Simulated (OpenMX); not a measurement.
# Al (P-1) in OpenMX: convergence with VNA

Aim: find how far VNA must go before the results for Al settle, at PBE. This setting moves, with any that are tied to it; all else stays.

Program: OpenMX 3.8.5. These are calculated values, not measurements. Logs are shortened: lines on timing, memory, paths and dates and some standing lists are left out, and cuts for length are marked.

## 1. The cell of the first run

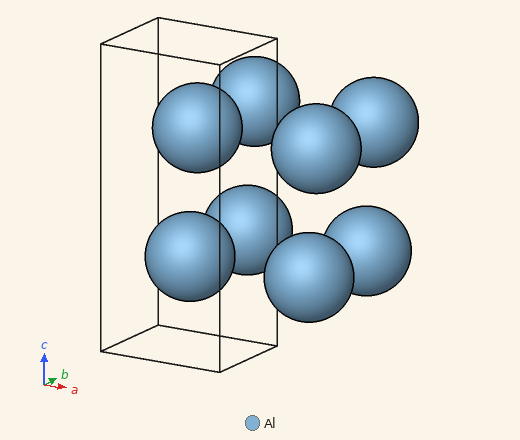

The structure, seen slightly off an axis (aluminium light blue).

This isn't the form of Al at room conditions, which is fcc.

The cell isn't the ideal one: atoms moved at random, drawn with an rms of 0.15 Å.

## 2. With VNA 1 3

Al.dat

```
System.CurrrentDirectory             ./
System.Name                          Al
DATA.PATH                            ./DFT_DATA13
level.of.stdout                      1
level.of.fileout                     0
Species.Number                       1
<Definition.of.Atomic.Species
  Al  Al7.0-s2p1d1           Al_PBE13
Definition.of.Atomic.Species>

Atoms.Number                         2
Atoms.SpeciesAndCoordinates.Unit     AU
<Atoms.SpeciesAndCoordinates
    1  Al    0.0660227348    3.4603433204    2.4911766770   1.500  1.500
    2  Al    2.6990396887    1.4246956303    6.8605674693   1.500  1.500
Atoms.SpeciesAndCoordinates>

Atoms.UnitVectors.Unit               AU
<Atoms.UnitVectors
     5.3147703521    0.0000000000    0.0000000000
    -2.6573851759    4.6027261402    0.0000000000
     0.0000000000    0.0000000000    9.1970135896
Atoms.UnitVectors>

scf.XcType                           GGA-PBE
scf.SpinPolarization                 off
scf.ElectronicTemperature            580.226
scf.energycutoff                     300.0
scf.maxIter                          100
scf.EigenvalueSolver                 band
scf.Kgrid                            9 9 5
scf.Mixing.Type                      rmm-diisk
scf.Init.Mixing.Weight               0.05
scf.Min.Mixing.Weight                0.001
scf.Max.Mixing.Weight                0.3
scf.Mixing.History                   25
scf.Mixing.StartPulay                8
scf.criterion                        1.0e-8
scf.stress.tensor                    on
MD.Type                              nomd
scf.BufferL.VNA                      1
scf.RadialF.VNA                      3
```

Potentials or basis: OpenMX 2013 PBE set, Al7.0-s2p1d1, grid cutoff 300 Ry.

Run with:

```sh
$ openmx Al.dat -nt 1 > Al.std
```

Al.out:

```text
Required cutoff energy (Ryd) for 3D-grids = 300.0000
      Used cutoff energy (Ryd) for 3D-grids = 291.1719, 291.1719, 291.7065
  Num. of grids of a-, b-, and c-axes = 25, 25, 50

  Num.Grid1.    25
  Num.Grid2.    25
  Num.Grid3.    50

  Cell_Volume =    224.981323482075 (Bohr^3)
  GridVol     =      0.007199402351 (Bohr^3)
  Cell vectors (bohr) of the grid cell (gtv)
    gtv_a =  0.212590814084,  0.000000000000,  0.000000000000
    gtv_b = -0.106295407036,  0.184109045608,  0.000000000000
    gtv_c =  0.000000000000,  0.000000000000,  0.183940271792
    |gtv_a| =  0.212590814084
    |gtv_b| =  0.212590814081
    |gtv_c| =  0.183940271792

***********************************************************

***********************************************************
                  SCF history at MD= 1
***********************************************************

   SCF=   1  NormRD=  1.000000000000  Uele= -2.022861799136
   SCF=   2  NormRD=  0.327004541976  Uele= -2.023140714257
   SCF=   3  NormRD=  0.310388296734  Uele= -2.023429986600
   SCF=   4  NormRD=  0.226229831155  Uele= -2.024730875712
   SCF=   5  NormRD=  0.165467703183  Uele= -2.025626698493
   SCF=   6  NormRD=  0.121226842507  Uele= -2.026252274464
   SCF=   7  NormRD=  0.088887483703  Uele= -2.026695457519
   SCF=   8  NormRD=  0.065203815680  Uele= -2.027013433688
   SCF=   9  NormRD=  0.001855383652  Uele= -2.027900587533
   SCF=  10  NormRD=  0.000607086658  Uele= -2.027872735291
   SCF=  11  NormRD=  0.000010728384  Uele= -2.027895480484
   SCF=  12  NormRD=  0.000000752200  Uele= -2.027895720653
   SCF=  13  NormRD=  0.000000078412  Uele= -2.027895716177

***********************************************************
        Total energy (Hartree) at MD = 1
***********************************************************

  Uele.         -2.027895716177

  Ukin.          1.659211861717
  UH0.         -90.203531677080
  UH1.           0.006231837808
  Una.          -2.340129293958
  Unl.           0.810427643057
  Uxc0.         -1.103885634857
  Uxc1.         -1.103885634857
  Ucore.        87.605683062260
  Uhub.          0.000000000000
  Ucs.           0.000000000000
  Uzs.           0.000000000000
  Uzo.           0.000000000000
  Uef.           0.000000000000
  UvdW           0.000000000000
  Utot.         -4.669877835909

  Note:
[... 19 lines left out ...]
  (see also PRB 72, 045121(2005) for the energy contributions)

  Chemical potential (Hartree)      -0.172654734210

***********************************************************
           Eigenvalues (Hartree) of SCF KS-eq.
***********************************************************

   Chemical Potential (Hatree) =  -0.17265473421046
   Number of States            =   6.00000000000002
   Eigenvalues
              Up-spin           Down-spin

   kloop=0
   k1=  -0.44444 k2=  -0.44445 k3=  -0.40000

    1   -0.32461383703875  -0.32461383703875
    2   -0.31850346214125  -0.31850346214125
    3   -0.26768102966197  -0.26768102966197
    4   -0.26307393348826  -0.26307393348826
    5   -0.02756699684412  -0.02756699684412
    6    0.02173827517597   0.02173827517597
    7    0.08497610943108   0.08497610943108
    8    0.10980774255652   0.10980774255652
    9    0.21401589008956   0.21401589008956
   10    0.21934298501553   0.21934298501553
   11    0.32572762431449   0.32572762431449
   12    0.35353959932242   0.35353959932242
   [... 8 higher levels ...]

   kloop=1
   k1=  -0.44444 k2=  -0.44445 k3=  -0.20000

    1   -0.34800232267594  -0.34800232267594
    2   -0.34088453538177  -0.34088453538177
    3   -0.21015483624643  -0.21015483624643
    4   -0.20659785402791  -0.20659785402791
    5   -0.06487657424445  -0.06487657424445
    6   -0.02859851583312  -0.02859851583312
    7    0.00297764148300   0.00297764148300
    8    0.10823037352190   0.10823037352190
    9    0.24403321224453   0.24403321224453
   10    0.27996609265829   0.27996609265829
   11    0.35205768390764   0.35205768390764
   12    0.40380026667850   0.40380026667850
   [... 8 higher levels ...]

   [... 200 further k-points ...]

   kloop=202
   k1=   0.00000 k2=  -0.00000 k3=   0.00000

    1   -0.58034013475101  -0.58034013475101
    2   -0.36463900404918  -0.36463900404918
    3   -0.35220240474748  -0.35220240474748
    4    0.22378770691441   0.22378770691441
    5    0.25513858696237   0.25513858696237
    6    0.26627024766356   0.26627024766356
    7    0.27697100861687   0.27697100861687
    8    0.28249795485145   0.28249795485145
    9    0.28583393200260   0.28583393200260
   10    0.36131853235041   0.36131853235041
   11    0.40425302397319   0.40425302397319
   12    0.40463644427978   0.40463644427978
   [... 8 higher levels ...]

***********************************************************
                   Mulliken populations
***********************************************************

  Total spin moment (muB)   0.000000000

                    Up spin      Down spin     Sum           Diff
      1   Al      1.500000000  1.500000000   3.000000000   0.000000000
      2   Al      1.500000000  1.500000000   3.000000000   0.000000000

 Sum of MulP: up   =     3.00000 down          =     3.00000
              total=     6.00000 ideal(neutral)=     6.00000

  Decomposed Mulliken populations

    1   Al          Up spin      Down spin     Sum           Diff
            multiple
  s           0    0.482331791  0.482331791   0.964663582   0.000000000
   sum over m      0.482331791  0.482331791   0.964663582   0.000000000
  s           1   -0.006535517 -0.006535517  -0.013071035   0.000000000
   sum over m     -0.006535517 -0.006535517  -0.013071035   0.000000000
   sum over m+mul  0.475796274  0.475796274   0.951592548   0.000000000
  px          0    0.278417358  0.278417358   0.556834715   0.000000000
  py          0    0.284221816  0.284221816   0.568443632   0.000000000
  pz          0    0.277239280  0.277239280   0.554478559   0.000000000
   sum over m      0.839878453  0.839878453   1.679756907   0.000000000
   sum over m+mul  0.839878453  0.839878453   1.679756907   0.000000000
  d3z^2-r^2   0    0.040856833  0.040856833   0.081713666   0.000000000
  dx^2-y^2    0    0.039051496  0.039051496   0.078102993   0.000000000
  dxy         0    0.039391454  0.039391454   0.078782907   0.000000000
  dxz         0    0.029893006  0.029893006   0.059786011   0.000000000
  dyz         0    0.035132484  0.035132484   0.070264968   0.000000000
   sum over m      0.184325273  0.184325273   0.368650545   0.000000000
   sum over m+mul  0.184325273  0.184325273   0.368650545   0.000000000

    2   Al          Up spin      Down spin     Sum           Diff
            multiple
  s           0    0.482331791  0.482331791   0.964663582   0.000000000
   sum over m      0.482331791  0.482331791   0.964663582   0.000000000
  s           1   -0.006535517 -0.006535517  -0.013071035   0.000000000
   sum over m     -0.006535517 -0.006535517  -0.013071035   0.000000000
   sum over m+mul  0.475796274  0.475796274   0.951592548   0.000000000
  px          0    0.278417358  0.278417358   0.556834715   0.000000000
  py          0    0.284221816  0.284221816   0.568443632   0.000000000
  pz          0    0.277239280  0.277239280   0.554478559   0.000000000
   sum over m      0.839878453  0.839878453   1.679756907   0.000000000
   sum over m+mul  0.839878453  0.839878453   1.679756907   0.000000000
  d3z^2-r^2   0    0.040856833  0.040856833   0.081713666   0.000000000
  dx^2-y^2    0    0.039051496  0.039051496   0.078102993   0.000000000
  dxy         0    0.039391454  0.039391454   0.078782907   0.000000000
  dxz         0    0.029893006  0.029893006   0.059786011   0.000000000
  dyz         0    0.035132484  0.035132484   0.070264968   0.000000000
   sum over m      0.184325273  0.184325273   0.368650545   0.000000000
   sum over m+mul  0.184325273  0.184325273   0.368650545   0.000000000

***********************************************************
       xyz-coordinates (Ang) and forces (Hartree/Bohr)
***********************************************************

<coordinates.forces
  2
    1    Al     0.03494   1.83113   1.31827  -0.000071364027 -0.006037706882 -0.012787622684
    2    Al     1.42827   0.75392   3.63046   0.000071364027  0.006037706882  0.012787622684
coordinates.forces>

***********************************************************
       Fractional coordinates of the final structure
***********************************************************

     1     Al     0.38832399999988   0.75180300000418   0.27086800000133
     2     Al     0.66260399998824   0.30953299998815   0.74595600000613
```

Run time: 18 s. Hardware: 1 thread of Arm Neoverse V2, shared host; peak memory 0.25 GiB.

Results:

| Item | Value |
| --- | --- |
| Free energy | -127.0779 eV |
| Pressure | 3.7 GPa |
| Largest force | 0.727 eV/Å |
| Band gap on the k mesh | none (metal or under the smearing width) |

## 3. With VNA 2 4

Edit Al.dat of step 2 so:

```diff
@@ -40,3 +40,3 @@
 MD.Type                              nomd
-scf.BufferL.VNA                      1
-scf.RadialF.VNA                      3
+scf.BufferL.VNA                      2
+scf.RadialF.VNA                      4
```

Potentials or basis: OpenMX 2013 PBE set, Al7.0-s2p1d1, grid cutoff 300 Ry.

Run with:

```sh
$ openmx Al.dat -nt 1 > Al.std
```

It took 19 s on 1 thread of Arm Neoverse V2, shared host; peak memory 0.25 GiB.

Results:

| Property | Result |
| --- | --- |
| Free energy | -127.1307 eV |
| Pressure | 2.0 GPa |
| Largest force | 0.691 eV/Å |
| Band gap on the k mesh | none (metal or under the smearing width) |

## 4. With VNA 3 6

Edit Al.dat of step 3 so:

```diff
@@ -40,3 +40,3 @@
 MD.Type                              nomd
-scf.BufferL.VNA                      2
-scf.RadialF.VNA                      4
+scf.BufferL.VNA                      3
+scf.RadialF.VNA                      6
```

Run with:

```sh
$ openmx Al.dat -nt 1 > Al.std
```

Run time: 19 s. Hardware: 1 thread of Arm Neoverse V2, shared host; peak memory 0.26 GiB.

What came out:

```yaml
Free_energy: -127.1622 eV
Pressure: 1.0 GPa
Largest_force: 0.667 eV/Å
Band_gap_on_the_k_mesh: none (metal or under the smearing width)
```

## 5. With VNA 4 8

Edit Al.dat of step 4 so:

```diff
@@ -40,3 +40,3 @@
 MD.Type                              nomd
-scf.BufferL.VNA                      3
-scf.RadialF.VNA                      6
+scf.BufferL.VNA                      4
+scf.RadialF.VNA                      8
```

Run with:

```sh
$ openmx Al.dat -nt 1 > Al.std
```

It took 20 s on 1 thread of Arm Neoverse V2, shared host; peak memory 0.28 GiB.

Results:

```yaml
Free_energy: -127.1611 eV
Pressure: 0.9 GPa
Largest_force: 0.663 eV/Å
Band_gap_on_the_k_mesh: none (metal or under the smearing width)
```

## 6. With VNA 5 10

Edit Al.dat of step 5 so:

```diff
@@ -40,3 +40,3 @@
 MD.Type                              nomd
-scf.BufferL.VNA                      4
-scf.RadialF.VNA                      8
+scf.BufferL.VNA                      5
+scf.RadialF.VNA                      10
```

Potentials or basis: OpenMX 2013 PBE set, Al7.0-s2p1d1, grid cutoff 300 Ry.

Run with:

```sh
$ openmx Al.dat -nt 1 > Al.std
```

It took 21 s on 1 thread of Arm Neoverse V2, shared host; peak memory 0.31 GiB.

Results:

| Property | Result |
| --- | --- |
| Free energy | -127.1584 eV |
| Pressure | 0.9 GPa |
| Largest force | 0.663 eV/Å |
| Band gap on the k mesh | none (metal or under the smearing width) |

## 7. With VNA 6 12

Edit Al.dat of step 6 so:

```diff
@@ -40,3 +40,3 @@
 MD.Type                              nomd
-scf.BufferL.VNA                      5
-scf.RadialF.VNA                      10
+scf.BufferL.VNA                      6
+scf.RadialF.VNA                      12
```

Run with:

```sh
$ openmx Al.dat -nt 1 > Al.std
```

Run time: 22 s. Hardware: 1 thread of Arm Neoverse V2, shared host; peak memory 0.31 GiB.

What came out:

- Free energy: -127.1571 eV
- Pressure: 1.0 GPa
- Largest force: 0.662 eV/Å
- Band gap on the k mesh: none (metal or under the smearing width)

## 8. With VNA 6 16

Edit Al.dat of step 7 so:

```diff
@@ -41,2 +41,2 @@
 scf.BufferL.VNA                      6
-scf.RadialF.VNA                      12
+scf.RadialF.VNA                      16
```

Run with:

```sh
$ openmx Al.dat -nt 1 > Al.std
```

Run time: 24 s. Hardware: 1 thread of Arm Neoverse V2, shared host; peak memory 0.36 GiB.

Results (log left out):

```yaml
Free_energy: -127.1578 eV
Pressure: 1.0 GPa
Largest_force: 0.662 eV/Å
Band_gap_on_the_k_mesh: none (metal or under the smearing width)
```

## 9. Result

```
 VNA  energy less the tightest run, at zero smearing (meV/atom)  pressure (GPa)  largest force (eV/Å)  SCF cycles  CPU time (s)  peak memory (GiB)
 1 3                                                      39.97            3.67                 0.727          13            18               0.25
 2 4                                                      13.52            1.99                 0.691          13            19               0.25
 3 6                                                      -2.23            0.98                 0.667          13            19               0.26
 4 8                                                      -1.70            0.90                 0.663          13            20               0.28
5 10                                                      -0.33            0.94                 0.663          13            21               0.31
6 12                                                       0.34            0.97                 0.662          13            22               0.31
6 16                                                       0.00            0.96                 0.662          13            24               0.36
```

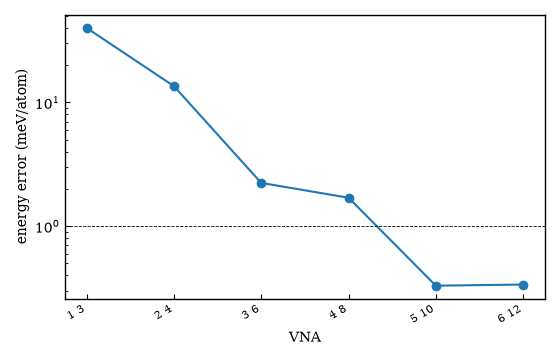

Size of the energy error against the tightest run, which is left out; errors under 0.01 meV/atom are drawn at 0.01, and the dashed line marks 1 meV/atom.

Against the tightest run, the energy stays within 1 meV/atom from 5 10 on; the pressure stays within 0.1 GPa from 3 6 on; the largest force stays within 0.005 eV/Å from 3 6 on. The tightest run that finished is the yardstick and may itself not be fully converged.

Caveats: the basis of atomic orbitals isn't converged, which shifts pressures, moduli and gaps.
